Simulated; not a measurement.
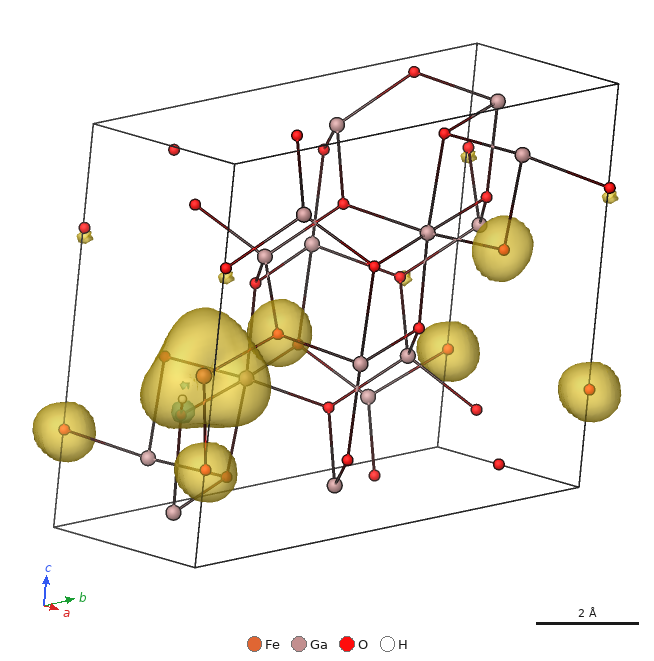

*Ga₁₅FeHO₂₄ (cell with a defect). Isosurfaces of the spin density (up minus down) at +0.03 (yellow) and −0.03 e/Å³ (cyan), seen slightly off an axis. Sticks mark near contacts.*

Spin-polarised.

Theory: DFT PBE, scalar-relativistic, plane waves, PAW.

In a PAW calculation such maps are meaningful between the atoms, not at the nuclei.

**Describe the spin distribution.**

The spin density sits on Fe: +3.1 μB in one cell of 41 atoms, with smaller moments on other sites: O (up to +0.11 μB): a single local moment. The cell of the calculation (41 atoms) carries 4.0 μB of net spin moment.

The PBE relaxation behind this (41 atoms in its input) took 4.2 min of wall time on 8 threads of Arm Neoverse V2, with a peak memory of 3.7 GiB. The host was shared, and the program was a development build.
